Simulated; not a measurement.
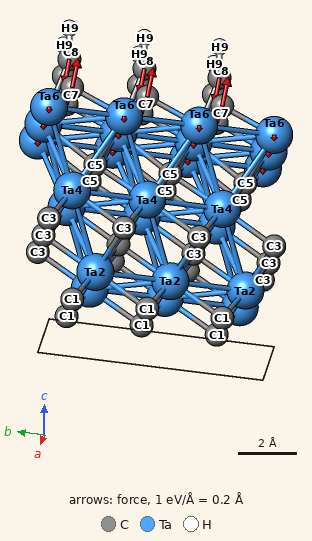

Starting geometry of a slab of composition Ta3HC5 (cut from the Fm-3m phase) with the computed forces as red arrows. A ball-and-stick model of the 2 × 3 repeat of the cell, outlined in the plane, without the vacuum, seen from a free direction.

Case: CH put at a bridge C-C site. The slab is the (1 1 1) face of TaC with CH on it. 3 atoms are held fixed.

Level of theory: DFT PBEsol, scalar-relativistic, plane waves, PAW.

Input
```yaml
crystal:
  lattice:
    - [3.1393032032, 0.0, 0.0]
    - [-1.5696516016, 2.7187163241, 0.0]
    - [0.0, 0.0, 27.7896909957]
  atoms:
    - { symbol: C, position: [0.3333333333, 0.6666666667, 0.3058688203] }
    - { symbol: Ta, position: [0.6666666667, 0.3333333333, 0.3519871871] }
    - { symbol: C, position: [0.0, 0.0, 0.3981055541] }
    - { symbol: Ta, position: [0.3333333333, 0.6666666667, 0.4450846308] }
    - { symbol: C, position: [0.6666666667, 0.3333333333, 0.4889488634] }
    - { symbol: Ta, position: [0.0, 0.0, 0.5403194621] }
    - { symbol: C, position: [0.3333333333, 0.6666666667, 0.576214363] }
    - { symbol: C, position: [0.8333333333, 0.6666666667, 0.6229943002] }
    - { symbol: H, position: [0.8333333333, 0.6666666667, 0.662577324] }
basis:
  ecutwfc: 420
kpoints:
  mp_grid: { grid: [9, 9, 1] }
hamiltonian:
  xc: pbesol
scf:
  occupations: { method: gaussian, width: 0.1 }
output:
  forces: true
  eigenvalues: true
relax:
  adjacent_minimum: "off"
  f_tol: 0.03
  max_steps: 70
  constraints: [{ sites: [0, 1, 2] }]
efield:
  axis: 3
  dipole_correction: true
  ramp_width: 0.04
```

Run as
```bash
dft run input.yaml --threads 2 --pin off --max-ram 5120MiB --backend cpu --events-out ev --progress --plain --runs-dir out
```

What follows when this structure is relaxed?

Answer. It isn't relaxed: the largest force vector, on C7, is 5.44 eV/Å. The final displacements follow the starting forces only in part (cosine between the two patterns 0.53). Over 8 accepted moves (9 points after the start) the energy falls by 3.146 eV per cell of the calculation. The largest force component left free by the constraints goes from 5.3 to 0.018 eV/Å. 1 step only repeated the SCF at the same geometry. The largest move is that of H9, 1.00 Å at 58° to the normal (−c side). By element the largest moves are H 1.00 Å, C 0.47 Å, Ta 0.14 Å. The cell doesn't change. Near-neighbour distances that change, for instance: C7–C8 2.038 → 1.701 Å, Ta6–C7 2.069 → 2.390 Å, Ta6–C8 2.470 → 2.165 Å, Ta6–C7 (another image) 2.069 → 2.310 Å. Among the angles between lasting bonds that change: Ta6–C8–H9 158.5° → 132.5°, Ta6–C7–Ta6 98.7° → 82.1°, Ta6–C7–Ta6 98.7° → 83.8°. Cost: 97 s on 2 threads of Arm Neoverse V2, on a shared host, peak memory 0.55 GiB.

Limits of the set-up: the periodic images lie only 3.1 Å apart, so the values are limited by the cell's size.
